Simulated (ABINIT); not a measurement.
# Al2Pt (Fm-3m) in ABINIT: single point with LDA

Aim: the single point of Al2Pt with LDA.

Program: ABINIT 10.8.3 (patched build). These are calculated values, not measurements. Logs are shortened: lines on timing, memory, paths and dates and some standing lists are left out, and cuts for length are marked. The log counts tension as positive stress, the text compression.

## (1) Starting point

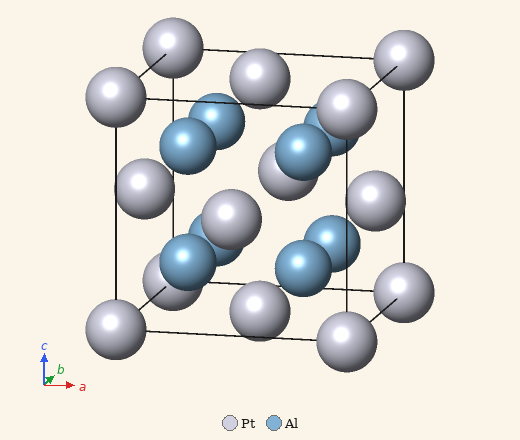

The structure, seen slightly off an axis (platinum light grey, aluminium light blue).

## (2) Single point, LDA

The input, run.abi:

```
# Pseudopotentials
pp_dirpath "./"
pseudos "Pt.upf, Al.upf"

# Structure
acell 3*1.0
rprim
     0.0000000000     5.5841406983     5.5841406983
     5.5841406983     0.0000000000     5.5841406983
     5.5841406983     5.5841406983     0.0000000000
ntypat 2
znucl 78 13
natom 3
typat 1 2 2
xred
     0.0000000000     0.0000000000     0.0000000000
     0.7500000000     0.7500000000     0.7500000000
     0.2500000000     0.2500000000     0.2500000000

# Plane-wave basis
ecut 35.0

# k points
kptopt 1
ngkpt 6 6 6
nshiftk 1
shiftk 0.0 0.0 0.0

# Exchange and correlation
ixc 7

# Bands and occupations
nband 16
occopt 3
tsmear 0.00183747

# SCF cycle
nstep 100
tolvrs 1.0e-10

# Output
iomode 3
prtwf 0
prtden 0
prteig 0
prtebands 0
```

Potentials or basis: PseudoDojo NC SR LDA v0.4.1 standard.

Launch:

```
$ mpirun --bind-to none -np 4 abinit run.abi > log 2>&1
```

run.abo:

```text
.Version 10.8.3 of ABINIT
 Symmetries : space group Fm -3 m (#225); Bravais cF (face-center cubic)
================================================================================
 Values of the parameters that define the memory need of the present run
     intxc =       0    ionmov =       0      iscf =       7    lmnmax =       8
     lnmax =       8     mgfft =      45  mpssoang =       4    mqgrid =    3001
     natom =       3  nloc_mem =       1    nspden =       1   nspinor =       1
    nsppol =       1      nsym =      48    n1xccc =    2501    ntypat =       2
    occopt =       3   xclevel =       1
       mpw =        3468          nfft =       91125          nkpt =          16
================================================================================
================================================================================

--------------------------------------------------------------------------------
------------- Echo of variables that govern the present computation ------------
--------------------------------------------------------------------------------
 -outvars: echo values of preprocessed input variables --------
            acell      1.0000000000E+00  1.0000000000E+00  1.0000000000E+00 Bohr
              amu      1.95080000E+02  2.69815390E+01
             ecut      3.50000000E+01 Hartree
              ixc           7
         kptrlatt        6    0    0      0    6    0      0    0    6
          kptrlen      4.73830051E+01
            natom           3
            nband          16
            ngfft          45      45      45
             nkpt          16
            nstep         100
             nsym          48
           ntypat           2
           occopt           3
           prtden           0
        prtebands           0
           prteig           0
            prtwf           0
            rprim      0.0000000000E+00  5.5841406983E+00  5.5841406983E+00
                       5.5841406983E+00  0.0000000000E+00  5.5841406983E+00
                       5.5841406983E+00  5.5841406983E+00  0.0000000000E+00
          spgroup         225
           tolvrs      1.00000000E-10
           tsmear      1.83747000E-03 Hartree
            typat      1  2  2
           xangst      0.0000000000E+00  0.0000000000E+00  0.0000000000E+00
                       4.4324999970E+00  4.4324999970E+00  4.4324999970E+00
                       1.4774999990E+00  1.4774999990E+00  1.4774999990E+00
            xcart      0.0000000000E+00  0.0000000000E+00  0.0000000000E+00
                       8.3762110474E+00  8.3762110474E+00  8.3762110474E+00
                       2.7920703491E+00  2.7920703491E+00  2.7920703492E+00
             xred      0.0000000000E+00  0.0000000000E+00  0.0000000000E+00
                       7.5000000000E-01  7.5000000000E-01  7.5000000000E-01
                       2.5000000000E-01  2.5000000000E-01  2.5000000000E-01
            znucl       78.00000   13.00000

================================================================================

 chkinp: Checking input parameters for consistency.

================================================================================
== DATASET  1 ==================================================================

--- !DatasetInfo
iteration_state: {dtset: 1, }
dimensions: {natom: 3, nkpt: 16, mband: 16, nsppol: 1, nspinor: 1, nspden: 1, mpw: 3468, }
cutoff_energies: {ecut:  35.0, pawecutdg:  -1.0, }
electrons: {nelect:   2.40000000E+01, charge:   0.00000000E+00, occopt:   3.00000000E+00, tsmear:   1.83747000E-03, }
meta: {optdriver: 0, ionmov: 0, optcell: 0, iscf: 7, paral_kgb: 0, }
...

 Exchange-correlation functional for the present dataset will be:
  LDA: Perdew-Wang 92 LSD fit to Ceperley-Alder data - ixc=7
  J.P.Perdew and Y.Wang, PRB 45, 13244 (1992)

 Real(R)+Recip(G) space primitive vectors, cartesian coordinates (Bohr,Bohr^-1):
 R(1)=  0.0000000  5.5841407  5.5841407  G(1)= -0.0895393  0.0895393  0.0895393
 R(2)=  5.5841407  0.0000000  5.5841407  G(2)=  0.0895393 -0.0895393  0.0895393
 R(3)=  5.5841407  5.5841407  0.0000000  G(3)=  0.0895393  0.0895393 -0.0895393
 Unit cell volume ucvol=  3.4825636E+02 bohr^3
 Angles (23,13,12)=  6.00000000E+01  6.00000000E+01  6.00000000E+01 degrees

 getcut: wavevector=  0.0000  0.0000  0.0000  ngfft=  45  45  45
         ecut(hartree)=     35.000   => boxcut(ratio)=   2.09210

--- Pseudopotential description ------------------------------------------------
- pspini: atom type   1  psp file is ./Pt.upf
12 -1012 3 -1 1340                            pspcod,pspxc,lmax,lloc,mmax
     nproj     2     2     2     2

- pspini: atom type   2  psp file is ./Al.upf
12 -1012 2 -1 1854                            pspcod,pspxc,lmax,lloc,mmax
     nproj     2     2     2     0

   6.64355241E+02                                ecore*ucvol(ha*bohr**3)
--------------------------------------------------------------------------------

================================================================================

--- !BeginCycle
iteration_state: {dtset: 1, }
solver: {iscf: 7, nstep: 100, nline: 4, wfoptalg: 0, }
tolerances: {tolvrs: 1.00E-10, }
...

     iter   Etot(hartree)      deltaE(h)  residm     vres2
 ETOT  1  -135.32273305089    -1.353E+02 7.966E-02 3.645E+02
 ETOT  2  -135.35922487280    -3.649E-02 3.892E-02 9.929E+02
 ETOT  3  -135.51006109835    -1.508E-01 6.919E-03 2.099E+01
 ETOT  4  -135.51285913706    -2.798E-03 3.825E-03 1.347E+00
 ETOT  5  -135.51302774747    -1.686E-04 2.609E-03 1.230E-01
 ETOT  6  -135.51304533826    -1.759E-05 1.278E-03 2.193E-03
 ETOT  7  -135.51304563282    -2.946E-07 7.011E-04 2.184E-05
 ETOT  8  -135.51304563564    -2.819E-09 4.205E-04 2.308E-06
 ETOT  9  -135.51304563595    -3.169E-10 1.647E-04 4.734E-08
 ETOT 10  -135.51304563597    -1.987E-11 1.763E-04 3.188E-11

 At SCF step   10       vres2   =  3.19E-11 < tolvrs=  1.00E-10 =>converged.

 Cartesian components of stress tensor (hartree/bohr^3)
  sigma(1 1)=  1.80637266E-04  sigma(3 2)=  0.00000000E+00
  sigma(2 2)=  1.80637266E-04  sigma(3 1)=  0.00000000E+00
  sigma(3 3)=  1.80637266E-04  sigma(2 1)=  0.00000000E+00

--- !ResultsGS
iteration_state: {dtset: 1, }
comment   : Summary of ground state results
lattice_vectors:
- [  0.0000000,   5.5841407,   5.5841407, ]
- [  5.5841407,   0.0000000,   5.5841407, ]
- [  5.5841407,   5.5841407,   0.0000000, ]
lattice_lengths: [   7.89717,    7.89717,    7.89717, ]
lattice_angles: [ 60.000,  60.000,  60.000, ] # degrees, (23, 13, 12)
lattice_volume:   3.4825636E+02
convergence: {deltae: -1.987E-11, res2:  3.188E-11, residm:  1.763E-04, diffor: null, }
etotal    :  -1.35513046E+02
entropy   :   0.00000000E+00
fermie    :   3.32214406E-01
cartesian_stress_tensor: # hartree/bohr^3
- [  1.80637266E-04,   0.00000000E+00,   0.00000000E+00, ]
- [  0.00000000E+00,   1.80637266E-04,   0.00000000E+00, ]
- [  0.00000000E+00,   0.00000000E+00,   1.80637266E-04, ]
pressure_GPa:  -5.3145E+00
xred      :
- [  0.0000E+00,   0.0000E+00,   0.0000E+00, Pt]
- [  7.5000E-01,   7.5000E-01,   7.5000E-01, Al]
- [  2.5000E-01,   2.5000E-01,   2.5000E-01, Al]
cartesian_forces: # hartree/bohr
- [ -0.00000000E+00,  -0.00000000E+00,  -0.00000000E+00, ]
- [ -0.00000000E+00,  -0.00000000E+00,  -0.00000000E+00, ]
- [ -0.00000000E+00,  -0.00000000E+00,  -0.00000000E+00, ]
force_length_stats: {min:   0.00000000E+00, max:   0.00000000E+00, mean:   0.00000000E+00, }
...

 Integrated electronic density in atomic spheres:
 ------------------------------------------------
 Atom  Sphere_radius  Integrated_density
    1        2.00000         14.53270387
    2        2.00000          0.91765631
    3        2.00000          0.91765631
================================================================================

 ----iterations are completed or convergence reached----

 Mean square residual over all n,k,spin=   18.706E-07; max=  17.628E-05
 reduced coordinates (array xred) for    3 atoms
       0.000000000000      0.000000000000      0.000000000000
       0.750000000000      0.750000000000      0.750000000000
       0.250000000000      0.250000000000      0.250000000000
 rms dE/dt=  0.0000E+00; max dE/dt=  0.0000E+00; dE/dt below (all hartree)
    1       0.000000000000      0.000000000000      0.000000000000
    2       0.000000000000      0.000000000000      0.000000000000
    3       0.000000000000      0.000000000000      0.000000000000

 cartesian coordinates (angstrom) at end:
    1      0.00000000000000     0.00000000000000     0.00000000000000
    2      4.43249999701743     4.43249999701743     4.43249999701743
    3      1.47749999900581     1.47749999900581     1.47749999900581

 cartesian forces (hartree/bohr) at end:
    1     -0.00000000000000    -0.00000000000000    -0.00000000000000
    2     -0.00000000000000    -0.00000000000000    -0.00000000000000
    3     -0.00000000000000    -0.00000000000000    -0.00000000000000
 frms,max,avg= 0.0000000E+00 0.0000000E+00   0.000E+00  0.000E+00  0.000E+00 h/b

 cartesian forces (eV/Angstrom) at end:
    1     -0.00000000000000    -0.00000000000000    -0.00000000000000
    2     -0.00000000000000    -0.00000000000000    -0.00000000000000
    3     -0.00000000000000    -0.00000000000000    -0.00000000000000
 frms,max,avg= 0.0000000E+00 0.0000000E+00   0.000E+00  0.000E+00  0.000E+00 e/A
 length scales=  1.000000000000  1.000000000000  1.000000000000 bohr
              =  0.529177210544  0.529177210544  0.529177210544 angstroms
 Fermi (or HOMO) energy (hartree) =   0.33221   Average Vxc (hartree)=  -0.40354
 Eigenvalues (hartree) for nkpt=  16  k points:
 kpt#   1, nband= 16, wtk=  0.00463, kpt=  0.0000  0.0000  0.0000 (reduced coord)
  -3.31127   -1.62311   -1.62311   -1.62311   -0.04501    0.14470    0.14470    0.14470
   0.19486    0.19486    0.43404    0.47152    0.47152    0.47152    0.52942    0.52942
      occupation numbers for kpt#   1
   2.00000    2.00000    2.00000    2.00000    2.00000    2.00000    2.00000    2.00000
   2.00000    2.00000    0.00000    0.00000    0.00000    0.00000    0.00000    0.00000
 prteigrs : prtvol=0 or 1, do not print more k-points.

--- !EnergyTerms
iteration_state     : {dtset: 1, }
comment             : Components of total free energy in Hartree
kinetic             :  3.89469918474072E+01
hartree             :  3.83888968228963E+01
xc                  : -2.59219321533362E+01
Ewald energy        : -7.88329076009980E+01
psp_core            :  1.90766149040176E+00
local_psp           : -1.18707347287989E+02
non_local_psp       :  8.70580367483144E+00
internal            : -1.35512833206787E+02
'-kT*entropy'       : -2.12429187207659E-04
total_energy        : -1.35513045635974E+02
total_energy_eV     : -3.68749782616974E+03
band_energy         : -1.35814195019636E+01
...

 Cartesian components of stress tensor (hartree/bohr^3)
  sigma(1 1)=  1.80637266E-04  sigma(3 2)=  0.00000000E+00
  sigma(2 2)=  1.80637266E-04  sigma(3 1)=  0.00000000E+00
  sigma(3 3)=  1.80637266E-04  sigma(2 1)=  0.00000000E+00

-Cartesian components of stress tensor (GPa)         [Pressure= -5.3145E+00 GPa]
- sigma(1 1)=  5.31453185E+00  sigma(3 2)=  0.00000000E+00
- sigma(2 2)=  5.31453185E+00  sigma(3 1)=  0.00000000E+00
- sigma(3 3)=  5.31453185E+00  sigma(2 1)=  0.00000000E+00

== END DATASET(S) ==============================================================
================================================================================

 -outvars: echo values of variables after computation  --------
            acell      1.0000000000E+00  1.0000000000E+00  1.0000000000E+00 Bohr
           etotal     -1.3551304564E+02
            fcart     -0.0000000000E+00 -0.0000000000E+00 -0.0000000000E+00
                      -0.0000000000E+00 -0.0000000000E+00 -0.0000000000E+00
                      -0.0000000000E+00 -0.0000000000E+00 -0.0000000000E+00
            rprim      0.0000000000E+00  5.5841406983E+00  5.5841406983E+00
                       5.5841406983E+00  0.0000000000E+00  5.5841406983E+00
                       5.5841406983E+00  5.5841406983E+00  0.0000000000E+00
           strten      1.8063726617E-04  1.8063726617E-04  1.8063726617E-04
                       0.0000000000E+00  0.0000000000E+00  0.0000000000E+00
           xangst      0.0000000000E+00  0.0000000000E+00  0.0000000000E+00
                       4.4324999970E+00  4.4324999970E+00  4.4324999970E+00
                       1.4774999990E+00  1.4774999990E+00  1.4774999990E+00
             xred      0.0000000000E+00  0.0000000000E+00  0.0000000000E+00
                       7.5000000000E-01  7.5000000000E-01  7.5000000000E-01
                       2.5000000000E-01  2.5000000000E-01  2.5000000000E-01
 Calculation completed.
```

Wall time 12 s (4 MPI ranks of Arm Neoverse V1, shared host); peak memory 0.28 GiB.

Results:

```yaml
Free_energy: -3687.4978 eV
Band_gap_on_the_k_mesh: none (metal or under the smearing width)
Valence_electrons_inside_the_program's_atomic_spheres: Pt 14.53; Al 0.92
```

Caveat: the cutoff is too short for stress, so the log's stress isn't used. The run has no spin-orbit coupling, so splittings on Pt are missing.
